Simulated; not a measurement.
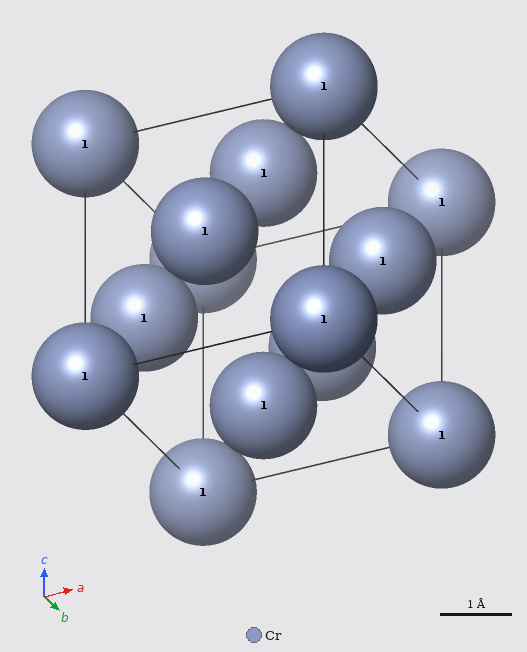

Reference structure: a symmetric starting cell of Cr (made from another compound by putting Cr in place of Mo). The picture is a spheres-only view of the conventional cell (4 times the calculation's cell), seen from a free direction. Lengths and directions refer to the drawn axes.

All numbers below come from DFT PBEsol, scalar-relativistic, plane waves, PAW. Settings: plane-wave cutoff 420 eV; k-point mesh 20 × 20 × 20; occupations gaussian; smearing width 0.1 eV; no spin polarisation.

Change: All lengths are scaled by −3.2 % (volume −9.2 %), the atoms keeping their fractional coordinates. No relaxation follows. The starting cell wasn't computed here and needn't be at equilibrium, so the pressure needn't be due to the change alone.

Q: What is the effect?

A: The pressure is −17.5 GPa (not all of it need come from the change, since the unchanged cell can be under pressure at this level too). All forces vanish by symmetry. Some distances before and after: Cr–Cr 2.683 → 2.598 Å. The space group stays Fm-3m (No. 225).

The changed structure in the same view:

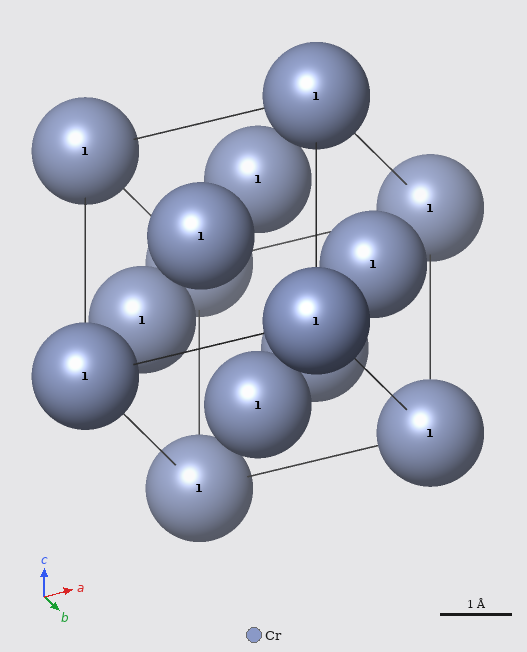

Cost: the PBEsol single point behind this took 1.9 s of wall time on one thread (processor not recorded). Command: `dft run input.yaml --threads 1 --pin off --max-ram 1331MiB --backend cpu --events-out ev --progress --plain --runs-dir out`. The program was a development build.
